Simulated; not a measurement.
**Si₂Mo: density, localisation and related maps**

Input

```
crystal:
  lattice:
    - [4.5840216862, 0.0, 0.0]
    - [-2.2920108431, 3.9698792317, 0.0]
    - [0.0, 0.0, 6.5770742336]
  atoms:
    - { symbol: Si, position: [0.1638644045, 0.8361355955, 0.8333333333] }
    - { symbol: Si, position: [0.327728809, 0.1638644045, 0.1666666667] }
    - { symbol: Si, position: [0.8361355955, 0.672271191, 0.5] }
    - { symbol: Si, position: [0.8361355955, 0.1638644045, 0.8333333333] }
    - { symbol: Si, position: [0.672271191, 0.8361355955, 0.1666666667] }
    - { symbol: Si, position: [0.1638644045, 0.327728809, 0.5] }
    - { symbol: Mo, position: [0.5, 0.0, 0.5] }
    - { symbol: Mo, position: [0.0, 0.5, 0.1666666667] }
    - { symbol: Mo, position: [0.5, 0.5, 0.8333333333] }
kpoints:
  mp_grid: { grid: [6, 6, 4] }
  band_path:
    path:
      - [[0.0, 0.0, 0.0], [0.5, 5.284064045902e-17, 2.992111026935e-19], [0.3333333333333, 0.3333333333333, 1.994740684623e-19], [0.0, 0.0, 0.0], [-6.10508741514e-36, -1.871178634925e-36, 0.5], [0.5, 5.280427864713e-17, 0.5], [0.3333333333333, 0.3333333333333, 0.5], [-6.10508741514e-36, -1.871178634925e-36, 0.5]]
      - [[0.5, 5.280427864713e-17, 0.5], [0.5, 5.284064045902e-17, 2.992111026935e-19]]
      - [[0.3333333333333, 0.3333333333333, 0.5], [0.3333333333333, 0.3333333333333, 1.994740684623e-19]]
    npoints: 10
hamiltonian:
  xc: pbe
scf:
  occupations: { method: fermi_dirac, width: 0.02 }
  n_extra_bands: 6
output:
  forces: true
  stress: true
  eigenvalues: true
  write_density: true
  write_potential: true
  elf: true
  volumetric_format: npy
```

Launched as:

```sh
dft run input.yaml --threads 4 --pin off --max-ram 7372MiB --backend cpu --events-out ev --progress --plain --runs-dir out
```

Below, planes, directions and counts refer to the conventional cell (a = 4.58 Å, b = 4.58 Å, c = 6.58 Å, α = 90.00°, β = 90.00°, γ = 120.00°).

Space group P6₂22; a cell that goes back to a database of computed crystals (as listed there, or changed since), not necessarily the ambient phase; started from the database structure prototype, which need not be the ambient phase; computed pressure about 4 GPa in this cell; computed without spin polarisation.

Method: DFT, PBE, plane waves, PAW.

The density is the valence pseudo-density of a PAW calculation; it isn't the true density close to the nuclei.

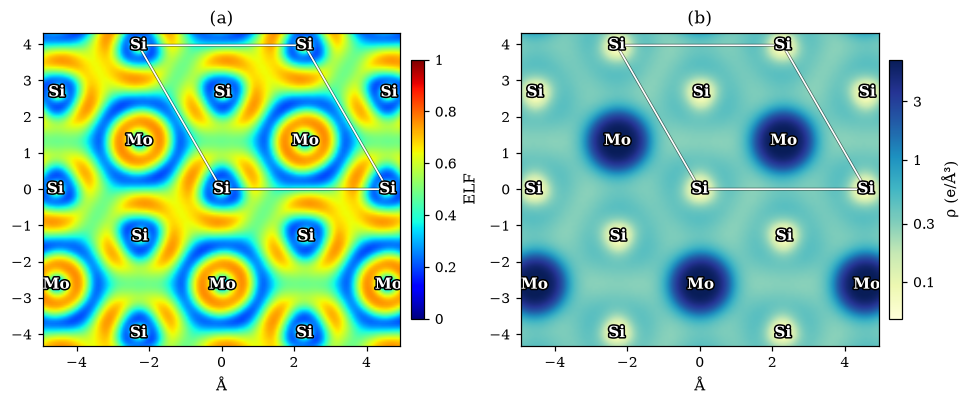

Figure 1. (a) ELF; (b) valence electron density on the (001) plane of the conventional cell.

> What does the map show?

Atoms in the plane: Si and Mo. Si–Si (2.60 Å): ρ is about 0.34 e/Å³ halfway; the ELF peaks at about 0.65 between the atoms. Si–Mo (2.64 Å): ρ at the midpoint is about 0.39 e/Å³; the ELF peaks at about 0.75 in the valence shell of Si, 0.9 Å from its nucleus, and is about 0.40 at the midpoint. Si–Si (2.67 Å): ρ is about 0.3 e/Å³ halfway; the ELF peaks at about 0.55 in the valence shell of Si, 0.9 Å from its nucleus, and is about 0.50 at the midpoint. Between the atoms the lowest density in this plane is 0.29 e/Å³. The features right at Mo lie inside the PAW spheres, where the map follows smoothed inner orbitals and isn't to be read closely.

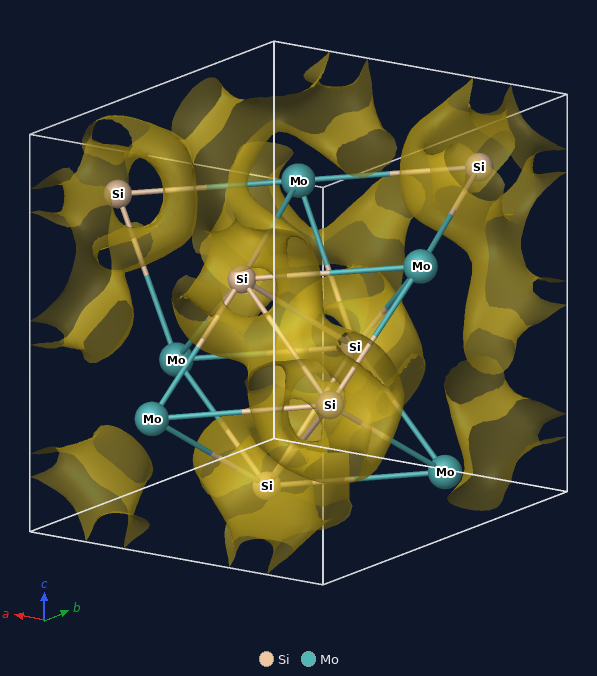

Figure 2. Isosurface of the ELF at 0.6 (yellow), seen at an oblique angle. Core shells and regions of very low density are left out. Sticks mark near contacts.

> Describe the localisation domains.

At this value the surface marks out channels that run through the cell in one direction, counted in one cell of 9 atoms. Any copies at cell faces, edges or corners count once.


Si–Si (2.55 Å): the ELF peaks at about 0.70 between the atoms. Si–Mo (2.57 Å): the ELF peaks at about 0.70 in the valence shell of Si, 0.9 Å from its nucleus, and is about 0.40 at the midpoint.

Cost: the PBE band structure behind this (9 atoms in its input) needed 7.8 s (wall time) on 4 threads of Intel Xeon Platinum 8259CL (Skylake/Cascade Lake), with a peak memory of 0.64 GiB. The host was shared, and the program was a development build.
